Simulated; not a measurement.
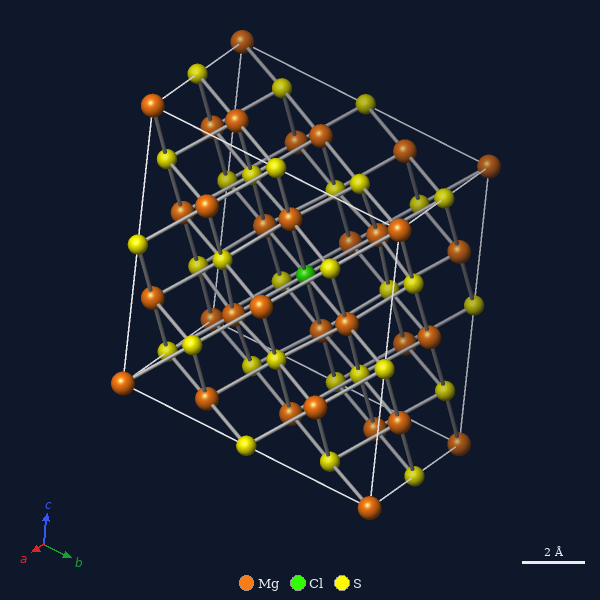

This ball-and-stick model is shown slightly off an axis. The lines enclose the supercell; boundary atoms appear with their images. The host is MgS, in a cell of 32 sites, and the cell carries a charge of +1.

Q: Which defect is modelled here, and what are its neighbours?

A: Chlorine on a sulfur site (a substitutional impurity). It is bonded to six Mg in an octahedral arrangement at about 2.7 Å.

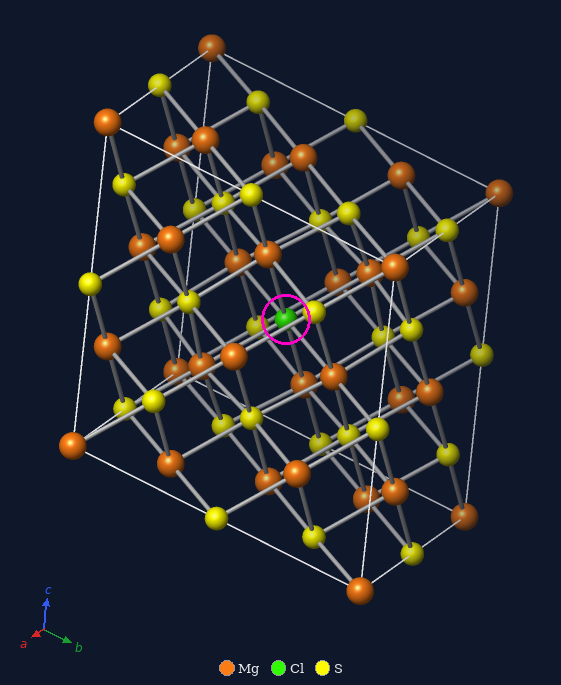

The same cell with a ring at the defect's site.

The atoms were relaxed in the host's cell with the program, DFT PBE, scalar-relativistic, plane waves, PAW.

Run time: the PBE relaxation behind this took 8.7 s of wall time on 4 threads of Intel Xeon Platinum 8488C (Sapphire Rapids). Shared machine; development build.
